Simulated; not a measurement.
**Hf₇ZrSi₄: density, localisation and related maps**

```yaml
crystal:
  lattice:
    - [0.00000, 0.00000, 5.18303]
    - [6.57699, -6.57699, 0.00000]
    - [6.56239, 6.56239, 0.00000]
  atoms:
    - { symbol: Hf, position: [0.50000, 0.65658, 0.00019] }
    - { symbol: Hf, position: [0.50000, 0.15658, 0.50019] }
    - { symbol: Hf, position: [0.00000, 0.65711, 0.49963] }
    - { symbol: Hf, position: [0.00000, 0.15711, 0.99963] }
    - { symbol: Hf, position: [0.50000, 0.50000, 0.34366] }
    - { symbol: Hf, position: [0.50000, 0.00000, 0.84366] }
    - { symbol: Hf, position: [0.00000, 0.00000, 0.34333] }
    - { symbol: Hf, position: [0.00000, 0.50000, 0.84333] }
    - { symbol: Hf, position: [0.00000, 0.34289, 0.49963] }
    - { symbol: Hf, position: [0.00000, 0.84289, 0.99963] }
    - { symbol: Hf, position: [0.50000, 0.34342, 0.00019] }
    - { symbol: Hf, position: [0.50000, 0.84342, 0.50019] }
    - { symbol: Hf, position: [0.00000, 0.50000, 0.15643] }
    - { symbol: Hf, position: [0.00000, 0.00000, 0.65643] }
    - { symbol: Zr, position: [0.50000, 0.00000, 0.15645] }
    - { symbol: Zr, position: [0.50000, 0.50000, 0.65645] }
    - { symbol: Si, position: [0.75023, 0.25062, 0.25012] }
    - { symbol: Si, position: [0.75023, 0.75062, 0.75012] }
    - { symbol: Si, position: [0.24977, 0.74938, 0.25012] }
    - { symbol: Si, position: [0.24977, 0.24938, 0.75012] }
    - { symbol: Si, position: [0.24977, 0.25062, 0.25012] }
    - { symbol: Si, position: [0.24977, 0.75062, 0.75012] }
    - { symbol: Si, position: [0.75023, 0.74938, 0.25012] }
    - { symbol: Si, position: [0.75023, 0.24938, 0.75012] }
```

Space group Amm2; a cell that goes back to a database of computed crystals (as listed there, or changed since), not necessarily the ambient phase.

Computed with DFT r2SCAN, scalar-relativistic, plane waves, PAW.

In a PAW calculation such maps are meaningful between the atoms, not at the nuclei.

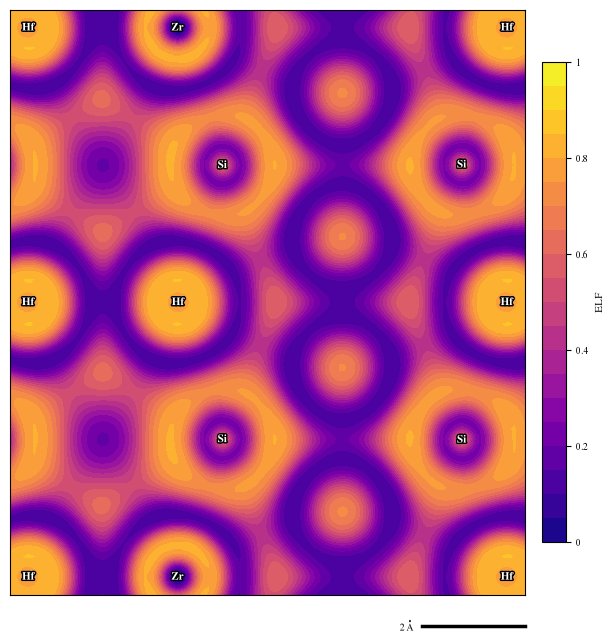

Figure 1. Electron localisation function on the (11̄0) plane of the conventional cell.

Question: Read the bonding off the picture.

Answer: The plane passes through Hf, Zr and Si nuclei.
Atoms just off the plane (Hf, 0.7 Å away) can leave unmarked features too.
Hf–Si (2.80 Å): the ELF peaks at about 0.70 in the valence shell of Si, 1.0 Å from its nucleus, and is about 0.30 at the midpoint.
Zr–Si (2.81 Å): the ELF peaks at about 0.70 in the valence shell of Si, 0.9 Å from its nucleus, and is about 0.30 at the midpoint.
Hf–Zr (2.90 Å): the ELF is about 0.10 at the midpoint: no shared electron pair shows on this line.
Hf–Hf (2.91 Å): the ELF is about 0.15 at the midpoint (no shared electron pair shows on this line).
The features right at Hf and Zr lie inside the PAW spheres, where the map follows smoothed inner orbitals and isn't to be read closely.

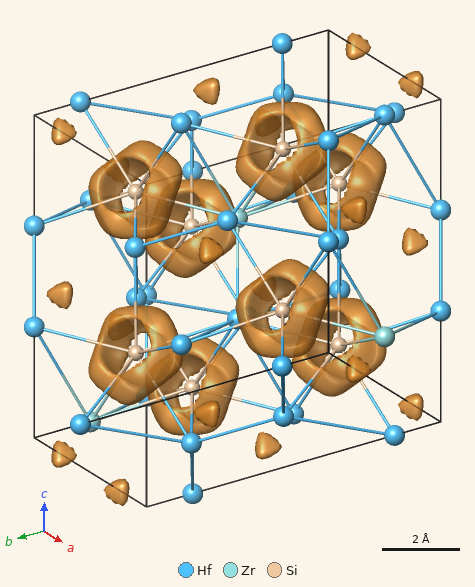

Figure 2. Isosurface of the ELF at 0.7 (orange), seen at an oblique angle. Only the valence region is drawn (cores and ρ < 0.01 e/Å³ removed). Sticks mark near contacts.

Question: Where are the electrons localised?

Answer: At this value the surface marks out eight regions wrapped around Si (the valence shell of each) and eight pockets between the atoms, centred on no nucleus (multi-centre or interstitial), counted in one cell of 24 atoms. Regions shared between cells count once. Profiles from the grid: Hf–Si (2.79 Å): the ELF peaks at about 0.70 in the valence shell of Si, 1.0 Å from its nucleus, and is about 0.30 at the midpoint.

Question: Does the calculation give a band gap?

Answer: It is metallic or semimetallic at this level of theory: no gap opens.

The r2SCAN cell relaxation behind this (12 atoms in its input) took 6.7 min of wall time on 2 threads of Intel Xeon 6975P-C (Granite Rapids), with a peak memory of 2.1 GiB. Command: `dft run input.yaml --threads 2 --pin off --max-ram 5120MiB --backend cpu --events-out ev --progress --plain --runs-dir out`. The host was shared with other jobs. The program was a development build.
